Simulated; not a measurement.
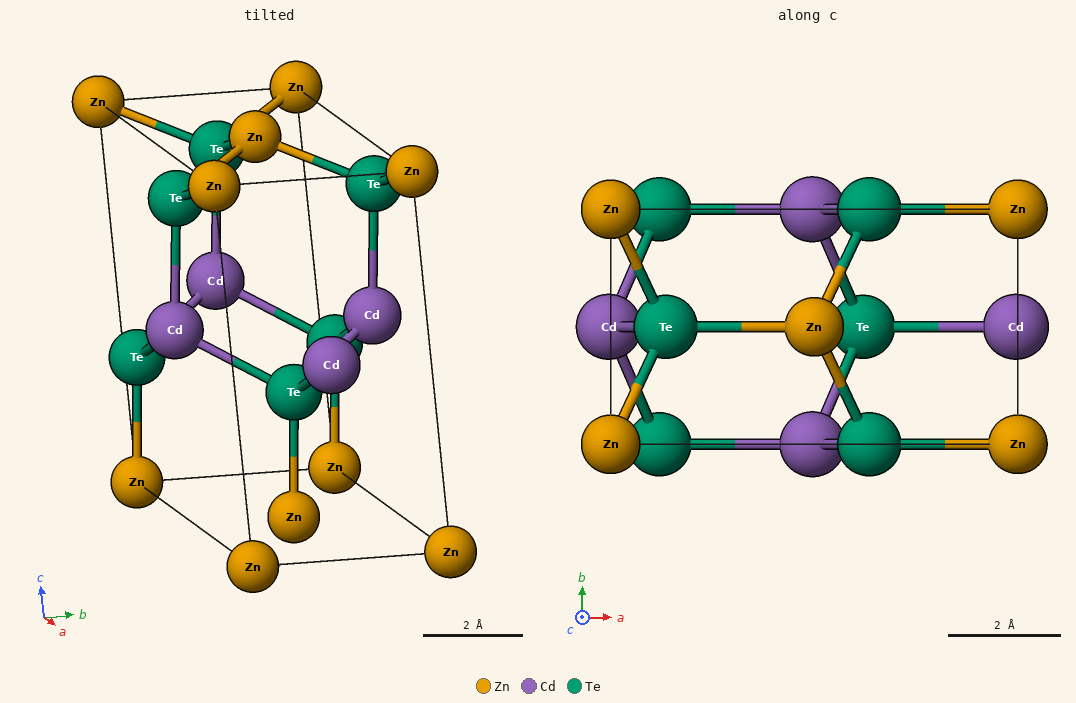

View slightly off an axis and along the c axis, drawn as a ball-and-stick model. The conventional unit cell is drawn as a box.

ZnCdTe2, space group Cm (No. 8), a = 7.745 Å, b = 4.217 Å, c = 7.797 Å, α = 90.00°, β = 109.34°, γ = 90.00°. It goes back to a structure listed in the Materials Project. The cell was then strained or its atoms displaced on purpose. A calculation with the program used it as input.

This one geometry was computed with an electronic-structure code (DFT, plane waves, PAW) at three levels of theory: HSE06, r2SCAN and PBE. It was relaxed with r2SCAN and then strained.

> How does the band gap change with the level of theory?

PBE: a gap of 0.62 eV, direct; r2SCAN: a gap of 1.13 eV, direct; HSE06: a gap of 1.55 eV, direct.

> Collect the results in a table.

| level | cutoff (eV) | k-mesh of the run's cell | gap (eV) | pressure (GPa) |
| --- | --- | --- | --- | --- |
| HSE06 | 420 | 4×4×4 | 1.55 | 3.3 |
| r2SCAN | 500 | 6×6×6 | 1.13 | 2.8 |
| PBE | 420 | 6×6×6 | 0.62 | 4.0 |

Gaps are taken on the k-mesh, the band path or extra points of each run.

Wall-clock times with 4 atoms in the input: PBE single point, 9.7 s; r2SCAN single point, 20 s; HSE06 single point, 2.4 min. They ran on 4 threads of Arm Neoverse V1. The times give a sense of scale, and aren't a controlled comparison. The hosts were shared, and the program was a development build.
